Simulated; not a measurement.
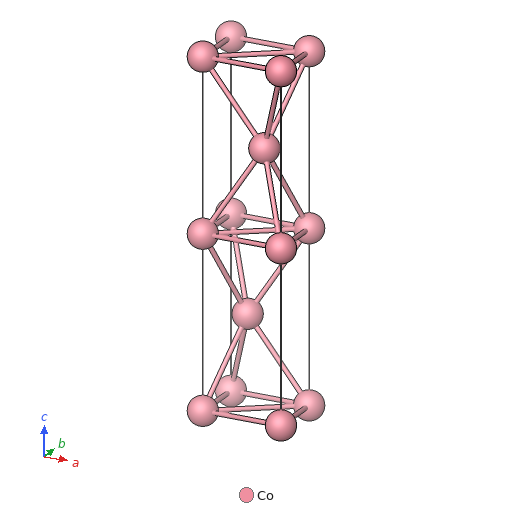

System: Co, space group P6_3/mmc (No. 194). The picture shows the conventional cell.

Structure:
```yaml
crystal:
  lattice:
    - [2.47056, 0.00000, 0.00000]
    - [-1.23528, 2.13957, 0.00000]
    - [0.00000, 0.00000, 8.08823]
  atoms:
    - { symbol: Co, position: [0.66667, 0.33333, 0.75000] }
    - { symbol: Co, position: [0.00000, 0.00000, 0.50000] }
    - { symbol: Co, position: [0.33333, 0.66667, 0.25000] }
    - { symbol: Co, position: [0.00000, 0.00000, 0.00000] }
```

Method: plane-wave DFT, collinear spins; energies at scaled volumes of the given cell, shape and fractions fixed, counted from the fit's minimum, third-order Birch-Murnaghan fit. Level: PBE with D4, collinear spin.

k mesh 12×12×4; occupations Fermi–Dirac; smearing width 0.05 eV; potentials built-in PAW; wave cutoff 420 eV; density cutoff 1680 eV.

What does the calculation give for the energy and pressure against volume? The volume takes the values 10.05, 10.26, 10.47, 10.69, 10.90, 11.12, 11.33 Å³/atom.

A third-order Birch–Murnaghan fit gives V0 = 10.62 Å³/atom, B0 = 223 GPa and B′ = 4.0. The energy is 23.66 meV/atom at volume 10.05 Å³/atom and 29.59 meV/atom at 11.33 Å³/atom; the lowest computed point is at volume 10.69 Å³/atom (0.27 meV/atom). The pressure falls from 13.84 GPa at volume 10.05 Å³/atom to −12.61 GPa at 11.33 Å³/atom, and changes sign near 10.62 Å³/atom.

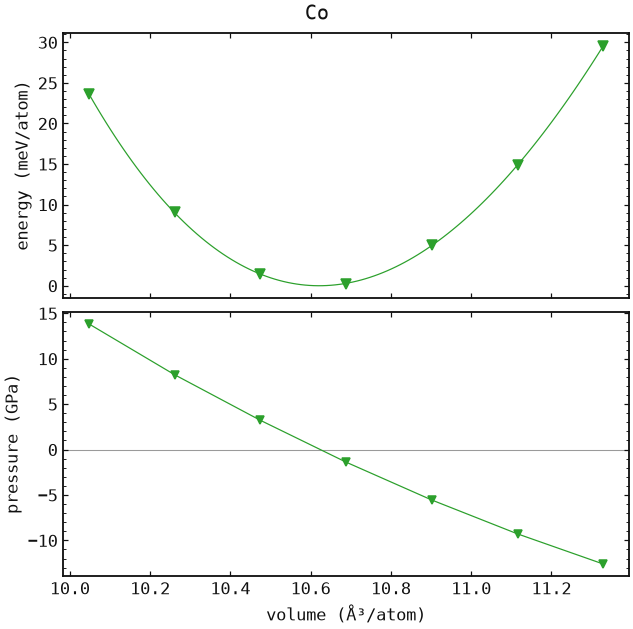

Keep in mind: the atomic fractions, and in a volume scan the shape, are frozen while scaling, which makes layered, chain and framework solids too stiff.

Time and hardware: the PBE+D4 equation of state behind this (4 atoms in its input) took 4.7 min of wall time on 2 threads of Intel Xeon at 2.5 GHz (Skylake/Cascade Lake). The host was shared, and the program was a development build.
